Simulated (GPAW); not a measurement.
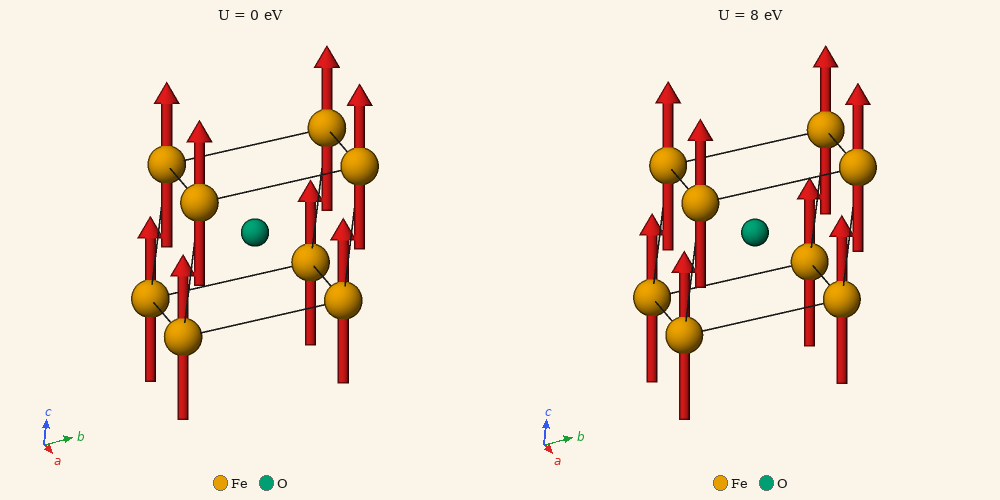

FeO, a = 4.319 Å, b = 4.319 Å, c = 4.319 Å, α = 89.40°, β = 89.40°, γ = 89.40°. The run's cell of 2 atoms at the smallest and the largest U, with site moments above 0.25 μB as arrows (red up, blue down). The cell is a measured structure from the Crystallography Open Database.

One fixed geometry was run with a growing Hubbard U on Fe d. Alike in all runs: GPAW 26.7.0; functional PBEsol; potentials PAW data sets generated in the run's folder for this functional; cutoff 800 eV; k mesh 8 × 8 × 8 on the run's cell of 2 atoms; occupations fermi-dirac, width 0.05 eV; collinear spin, ferromagnetic start; no spin-orbit coupling.

| U (eV) | gap (eV) | mean size of the moment on Fe (μB) | pressure (GPa) |
| --- | --- | --- | --- |
| 0 | metal | 3.54 | -7.9 |
| 1 | metal | 3.59 | -7.6 |
| 2 | metal | 3.63 | -7.3 |
| 3 | metal | 3.68 | -6.9 |
| 4 | metal | 3.72 | -6.4 |
| 6 | ? | ? | ? |
| 8 | metal | 3.89 | -3.1 |

> Fill in the row that is left out.

At U = 6 eV the run gave no gap, 3.81 μB on Fe and a pressure of -4.9 GPa. A straight line between the neighbouring rows gives 3.81 μB, which is close.

Total energies at different U can't be compared. Each run keeps the state that it reached from its start, which need not be the lowest.

Caveat: a cell with one magnetic atom can't hold antiferromagnetic order, which such compounds often take.

Wall-clock times with 2 atoms in the input: PBEsol band structure, 4.7 min; PBEsol+U band structure (6 runs), 4.6 to 6.2 min each. They ran on one thread of Intel Xeon at 2.5 GHz (Skylake/Cascade Lake). The times give a sense of scale, and aren't a controlled comparison. The hosts were shared with other jobs, which can slow a run.
